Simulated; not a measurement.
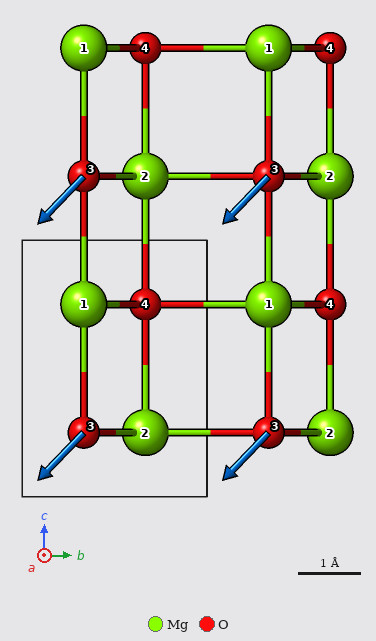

Energy scan for a crystal of MgO (P6_3/mmc), in which O3 (one in each cell of 4 atoms) is moved towards the nearest copy of atom 4 (O) at 2.903 Å, all else fixed. The picture shows the reference cell. The blue arrows give the direction of positive displacement. Style: ball-and-stick. Shown: the cell of the calculation, repeated 2 × 2 × 2 with one cell outlined, along the a axis.

Method: DFT r2SCAN, scalar-relativistic, plane waves, PAW. Settings: plane-wave cutoff 500 eV; k-point mesh 6 × 6 × 6; occupations gaussian; smearing width 0.05 eV; no spin polarisation. Energies (free energies at the smearing named) are counted from the relaxed crystal.

The input:
```yaml
crystal:
  lattice:
    - [3.4841042127, 0.0, 0.0]
    - [-1.7420521064, 3.0173227576, 0.0]
    - [0.0, 0.0, 4.1856875957]
  atoms:
    - { symbol: Mg, position: [0.6666666667, 0.3333333333, 0.75] }
    - { symbol: Mg, position: [0.3333333333, 0.6666666667, 0.25] }
    - { symbol: O, position: [0.6666666667, 0.3333333333, 0.25] }
    - { symbol: O, position: [0.3333333333, 0.6666666667, 0.75] }
basis:
  ecutwfc: 500
kpoints:
  mp_grid: { grid: [6, 6, 6] }
hamiltonian:
  xc: r2scan
scf:
  occupations: { method: gaussian, width: 0.05 }
output:
  forces: true
  stress: true
  eigenvalues: true
  write_density: true
  write_potential: true
  elf: true
  volumetric_format: npy
```

Run as
```bash
dft run input.yaml --threads 1 --pin off --max-ram 2560MiB --backend cpu --events-out ev --progress --plain --runs-dir out
```

Q: What energies does the calculation give (the displacement: −0.30, −0.20, −0.10, 0.00, 0.05, 0.10, 0.15, 0.20, 0.25, 0.30 Å)?

A:
| displacement (Å) | energy change (meV/cell) |
| --- | --- |
| −0.30 | 469 |
| −0.20 | 213 |
| −0.10 | 55 |
| 0.00 | 0 |
| 0.05 | 14 |
| 0.10 | 59 |
| 0.15 | 134 |
| 0.20 | 243 |
| 0.25 | 388 |
| 0.30 | 569 |

The lowest computed point lies at the displacement 0.00 Å (0 meV/cell). The curvature at zero is about 11 eV/Å². The well is lopsided: at ±0.30 Å the energy is 1.2 times higher on the positive side. At the highest point the shortest interatomic distance is 1.82 Å, against 2.01 Å in the reference. The distortion takes the space group from P6_3/mmc to Cm.

Timing: 10 of the runs behind this (r2SCAN single point; inputs of 4 atoms) took 4.6 to 14 s of wall time each (median 12 s), on one thread of Arm Neoverse V2. The hosts were shared, so the times are rough. The program was a development build.
